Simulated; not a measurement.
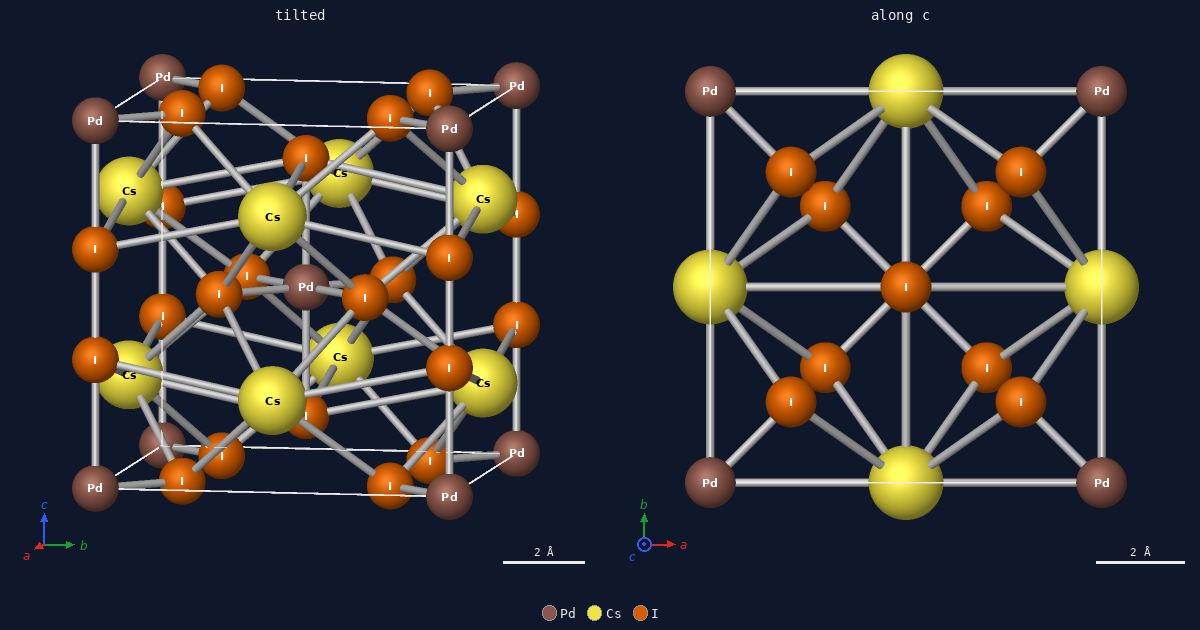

The image is a ball-and-stick drawing of a crystal, viewed slightly off an axis and along the c axis. The parallelepiped is the conventional unit cell. Cell: a = 8.95 Å, b = 8.95 Å, c = 9.20 Å, α = 90.00°, β = 90.00°, γ = 90.00°.

Provenance: a measured structure from the Crystallography Open Database, scaled to 98.7 % of the listed volume; not relaxed. It was run through an electronic-structure code as a DFT input.

Q: Characterise what is shown.

A: The solid is Cs2PdI6. Space group: I4/mmm (No. 139). Lattice: body-centred tetragonal. Content of the cell: 4 Cs, 2 Pd, 12 I (Z = 2). The Pd atoms are each bonded to six I in a distorted octahedral arrangement at about 2.6 to 3.2 Å. Cs is linked to twelve I at about 4.0 to 4.6 Å. I takes two kinds of site: 8h with four Cs and one Pd (about 4.0 Å to Cs, 2.6 Å to Pd); 4e with four Cs, one Pd and one I in a distorted octahedral arrangement (about 4.6 Å to Cs, 3.2 Å to Pd, 2.8 Å to I). With all bonds counted the structure is a three-dimensional framework. Leaving out the bonds to Cs, what remains is PdI6 chains along [001].

Level of theory and settings: unnamed code, DFT, PAW plane waves, r2SCAN, spin-orbit, a cutoff energy of 500 eV, k-points about 0.25 Å⁻¹ apart, Methfessel-Paxton smearing of 0.035 eV, no moments seeded, so the run stays non-magnetic, spinor wavefunctions.

Q: Is it conducting or gapped at this level?

A: A semiconductor at this level, with a gap of 0.72 eV on the k-mesh.

Q: How are the electrons shared out in a Bader analysis?

A: Cs +0.83 e; Pd +0.16 e; I -0.40 to -0.11 e.

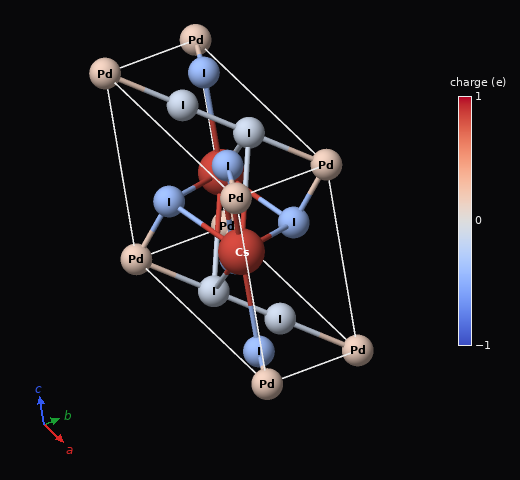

The atoms coloured by those charges. The run's cell of 9 atoms is drawn, so axes and origin can differ from the first picture.

Q: Is this an equilibrium geometry for the method given?

A: No. The largest force is 0.69 eV/Å, on I. The pressure is 1.3 GPa, so the cell would expand.

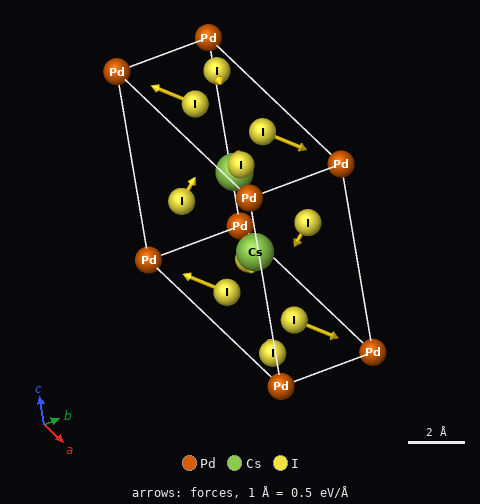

The forces as arrows. The run's cell of 9 atoms is drawn, so axes and origin can differ from the first picture.
